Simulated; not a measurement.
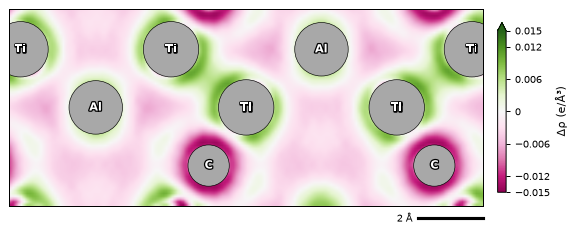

Ti2AlC. Difference of the valence pseudo-densities of two functionals at the same geometry, on the (110) plane of the calculation cell: PBE less r2SCAN.

Space group P6₃/mmc; a structure taken from a database or generated by program, which may or may not match a known phase; computed without spin polarisation.

Both computed with an electronic-structure code (plane waves, PAW), on the same k-point mesh. Grey discs cover the atomic cores.

Question: Where does the change of functional move the electrons?

Answer: Against r2SCAN, PBE gives less density around C (−0.012 e/Å³ on average at 0.8 Å from the nucleus), less density in the space between the atoms (−0.004 e/Å³ on average) and a change of +0.006 e/Å³ at the midpoint of Ti–Ti.

Of two timed runs behind this (inputs of 8 atoms), the shorter took 4.6 min of wall time and the longer 4.7 min, on one thread of Intel Xeon at 2.5 GHz (Skylake/Cascade Lake). The hosts were shared with other jobs. The program was a development build.
